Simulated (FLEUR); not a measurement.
**Energy of LiCl along an even scaling of the cell**

System: LiCl (2 atoms in the cell).
Method: Kohn-Sham DFT of a periodic cell, r2SCAN, all-electron, no spin polarisation (FLEUR MaX-R8.1 (later development tree)).

The 5 runs differ only in the geometry, by an even scaling of the cell at fixed fractional positions. The structure derives from an entry of the Crystallography Open Database.

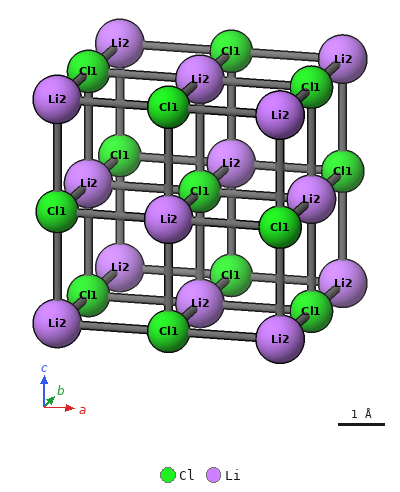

Figure 1. The structure of run 3 (ball-and-stick view of the cell 4 times as large as that of the calculation, set on its symmetry axes, seen slightly off an axis; atoms are numbered from 1 in the order of the input).

### Input of run 3
```
<?xml version="1.0" encoding="UTF-8" standalone="no"?>
<fleurInput fleurInputVersion="0.39">
   <comment>
      LiCl                                                                                                
   </comment>
   <calculationSetup>
      <cutoffs Kmax="4.21" Gmax="13.0" GmaxXC="13.0" numbands="0"/>
      <scfLoop itmax="60" minDistance="0.00001" maxIterBroyd="15" imix="Anderson" alpha="0.05" precondParam="0.0" spinf="2.0" sdNocoIR="T"/>
      <coreElectrons ctail="F" frcor="F" kcrel="0" coretail_lmax="0"/>
      <xcFunctional name="LibXC" relativisticCorrections="F">
         <LibXCName exchange="mgga_x_r2scan" correlation="mgga_c_r2scan"/>
         <AuxGGA exchange="117" correlation="130"/>
      </xcFunctional>
      <magnetism jspins="1"/>
      <soc l_soc="F" theta="0.0" phi="0.0" spav="F"/>
      <expertModes spex="0" secvar="F"/>
      <geometryOptimization l_f="F" forcealpha="1.0" forcemix="BFGS" epsdisp="0.00001" epsforce="0.00001"/>
      <ldaU l_linMix="F" mixParam="0.05" spinf="1.0"/>
   </calculationSetup>
   <cell>
      <bzIntegration valenceElectrons="10.0" mode="hist" fermiSmearingEnergy="0.00183747">
         <kPointListSelection listName="default-1"/>
         <!-- k-points included here -->
         <xi:include xmlns:xi="http://www.w3.org/2001/XInclude" href="kpts.xml"> </xi:include>
      </bzIntegration>
      <!-- symmetry operations included here -->
      <xi:include xmlns:xi="http://www.w3.org/2001/XInclude" href="sym.xml"> </xi:include>
      <bulkLattice scale="1.0000000000">
         <bravaisMatrix>
            <row-1>    0.0000000000000000     4.8467128725903423     4.8467128725903423</row-1>
            <row-2>    4.8467128725903423     0.0000000000000000     4.8467128725903423</row-2>
            <row-3>    4.8467128725903423     4.8467128725903423     0.0000000000000000</row-3>
         </bravaisMatrix>
      </bulkLattice>
   </cell>
   <atomSpecies>
      <species name="Chlorine (Cl)" element="Cl" atomicNumber="17">
         <mtSphere radius="2.33" gridPoints="793" logIncrement="0.015"/>
         <atomicCutoffs lmax="10" lnonsphr="8"/>
         <electronConfig flipSpins="F">
            <coreConfig>(1s1/2) (2s1/2) (2p1/2) (2p3/2)</coreConfig>
            <valenceConfig>(3s1/2) (3p1/2) (3p3/2)</valenceConfig>
            <stateOccupation state="(3p1/2)" spinUp="0.833333" spinDown="0.833333"/>
            <stateOccupation state="(3p3/2)" spinUp="1.666667" spinDown="1.666667"/>
         </electronConfig>
         <energyParameters s="3" p="3" d="3" f="4"/>
         <lo type="SCLO" l="0" n="3" eDeriv="2"/>
         <lo type="SCLO" l="1" n="3" eDeriv="2"/>
         <lo type="SCLO" l="2" n="3" eDeriv="2"/>
         <lo type="SCLO" l="3" n="4" eDeriv="2"/>
      </species>
      <species name="Lithium (Li)" element="Li" atomicNumber="3">
         <mtSphere radius="2.02" gridPoints="687" logIncrement="0.014"/>
         <atomicCutoffs lmax="8" lnonsphr="6"/>
         <electronConfig flipSpins="F">
            <coreConfig></coreConfig>
            <valenceConfig>(1s1/2) (2s1/2)</valenceConfig>
            <stateOccupation state="(2s1/2)" spinUp="0.500000" spinDown="0.500000"/>
         </electronConfig>
         <energyParameters s="2" p="2" d="3" f="4"/>
         <lo type="SCLO" l="0" n="1" eDeriv="0"/>
         <lo type="SCLO" l="1" n="2" eDeriv="2"/>
         <lo type="SCLO" l="2" n="3" eDeriv="2"/>
      </species>
   </atomSpecies>
   <atomGroups>
      <atomGroup species="Chlorine (Cl)">
         <relPos label="                   1">1.000/2.000 1.000/2.000 1.000/2.000</relPos>
         <force calculate="T" relaxXYZ="TTT"/>
      </atomGroup>
      <atomGroup species="Lithium (Li)">
         <relPos label="                   2">.0000000000 .0000000000 .0000000000</relPos>
         <force calculate="T" relaxXYZ="TTT"/>
      </atomGroup>
   </atomGroups>
   <output dos="F" band="F" slice="F">
      <checks vchk="F" cdinf="F"/>
      <bandDOS minEnergy="-.5*Htr" maxEnergy="0.5*Htr" sigma="0.015" storeEVData="T"/>
      <vacuumDOS vacdos="F" integ="F" star="F" nstars="0" locx1="0.0" locy1="0.0" locx2="0.0" locy2="0.0" nstm="0" tworkf="0.0"/>
      <unfoldingBand unfoldBand="F" supercellX="1" supercellY="1" supercellZ="1"/>
      <plotting iplot="0" polar="F">
         <plot TwoD="T" vec1="  1.0  0.0  0.0" vec2="  0.0  1.0  0.0" vec3="  0.0  0.0  1.0" zero="  0.0  0.0  0.0" file="plot"/>
      </plotting>
      <chargeDensitySlicing numkpt="0" minEigenval="0.0" maxEigenval="0.0" nnne="0" pallst="F"/>
      <specialOutput eonly="F"/>
      <moessbauerParams electricFieldGradient="T" isomerShift="T" coreHyperfine="T" valenceHyperfine="T"/>
      <magneticCircularDichroism mcd="F" energyLo="-10.0" energyUp="0.0"/>
   </output>
  <!-- We include the file relax.xml here to enable relaxations (see documentation) -->
  <xi:include xmlns:xi="http://www.w3.org/2001/XInclude" href="relax.xml"> <xi:fallback/> </xi:include>
</fleurInput>
```

Command:
```bash
inpgen -f crystal.txt -profile fastHighL; fleur_MPI
```

Lattice vectors (Å) and fractional positions of run 3:
```
   0.000000    2.564770    2.564770
   2.564770    0.000000    2.564770
   2.564770    2.564770    0.000000
Cl  0.500000  0.500000  0.500000
Li  0.000000  0.000000  0.000000
```

Run 4 has the same physical settings and fractional positions; its lattice vectors (Å) are:
```
   0.000000    2.598521    2.598521
   2.598521    0.000000    2.598521
   2.598521    2.598521    0.000000
```

### Results, with one run withheld

```csv
run,volume per atom (Å³),"free energy per atom, from the lowest run given (meV)",gap on the mesh (eV)
1,15.859,4.69,7.62
2,16.196,1.30,7.48
3,16.871,0.00,7.19
4,17.546,?,?
5,17.883,7.79,6.86
```

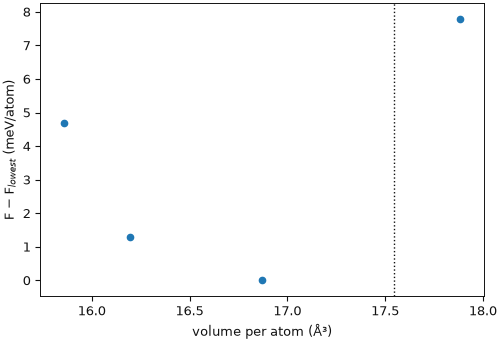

Figure 2. Free energy per atom of the runs given; the dotted line marks run 4.

Fit the runs given and predict run 4.

A quadratic polynomial in V^(−2/3) (the Birch–Murnaghan form), fitted to the 4 runs given, misses them by at most 0.12 meV per atom. With x = V^(−2/3) − 0.15322 Å⁻², it reads F = −0.26196 + 46.084 x + 1.7176e+05 x² (meV per atom). At run 4 it gives 4.01 meV per atom, and the run itself gives 3.95. The fit has its minimum at 16.695 Å³ per atom, where V d²F/dV² gives 34.3 GPa: the bulk modulus at this level, since symmetry fixes the shape and the positions. The gap on the mesh goes, without turning, from 7.62 eV in run 1 to 6.86 eV in run 5; run 4 has 6.97 eV. These are gaps of this functional on this mesh, which can miss the band edges; they aren't the measured gap.

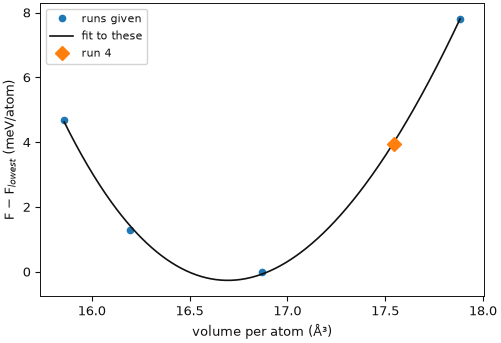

Figure 3. The fit and the withheld run.

### End of the output (run 4)
```
[...]
The functional 'Hammer, Hansen, and Norskov' is an exchange functional, it belongs to the 'GGA' family and is defined in the reference(s):
[1] B. Hammer, L. B. Hansen, and J. K. Nørskov.,  Phys. Rev. B 59, 7413 (1999)
The functional 'Perdew, Burke & Ernzerhof' is a correlation functional, it belongs to the 'GGA' family and is defined in the reference(s):
[1] J. P. Perdew, K. Burke, and M. Ernzerhof.,  Phys. Rev. Lett. 77, 3865 (1996)
[2] J. P. Perdew, K. Burke, and M. Ernzerhof.,  Phys. Rev. Lett. 78, 1396 (1997)
 Using same functional for VXC and EXC
Nuclear radius smaller than smallest radial mesh point for atom type 2 -- skipping its core isomer shift
Nuclear radius smaller than smallest radial mesh point for atom type 2 -- skipping its isomer shift

 Iteration:    13   Distance:       0.00010220 me/bohr^3
The functional 'Hammer, Hansen, and Norskov' is an exchange functional, it belongs to the 'GGA' family and is defined in the reference(s):
[1] B. Hammer, L. B. Hansen, and J. K. Nørskov.,  Phys. Rev. B 59, 7413 (1999)
The functional 'Perdew, Burke & Ernzerhof' is a correlation functional, it belongs to the 'GGA' family and is defined in the reference(s):
[1] J. P. Perdew, K. Burke, and M. Ernzerhof.,  Phys. Rev. Lett. 77, 3865 (1996)
[2] J. P. Perdew, K. Burke, and M. Ernzerhof.,  Phys. Rev. Lett. 78, 1396 (1997)
 Using same functional for VXC and EXC
Nuclear radius smaller than smallest radial mesh point for atom type 2 -- skipping its core isomer shift
Nuclear radius smaller than smallest radial mesh point for atom type 2 -- skipping its isomer shift

 Iteration:    14   Distance:       0.00001719 me/bohr^3
The functional 'Hammer, Hansen, and Norskov' is an exchange functional, it belongs to the 'GGA' family and is defined in the reference(s):
[1] B. Hammer, L. B. Hansen, and J. K. Nørskov.,  Phys. Rev. B 59, 7413 (1999)
The functional 'Perdew, Burke & Ernzerhof' is a correlation functional, it belongs to the 'GGA' family and is defined in the reference(s):
[1] J. P. Perdew, K. Burke, and M. Ernzerhof.,  Phys. Rev. Lett. 77, 3865 (1996)
[2] J. P. Perdew, K. Burke, and M. Ernzerhof.,  Phys. Rev. Lett. 78, 1396 (1997)
 Using same functional for VXC and EXC
Nuclear radius smaller than smallest radial mesh point for atom type 2 -- skipping its core isomer shift
Nuclear radius smaller than smallest radial mesh point for atom type 2 -- skipping its isomer shift

 Iteration:    15   Distance:       0.00000252 me/bohr^3

 ********************************************************************
 Run finished successfully
 Stop message:
   all done
 ********************************************************************
```

Cost: 5 timed runs behind this (r2SCAN equation of state; inputs of 2 atoms) took 32 to 38 s of wall time each (median 35 s), on one thread of Intel Xeon Platinum 8259CL (Skylake/Cascade Lake). The hosts were shared, so the times are rough.
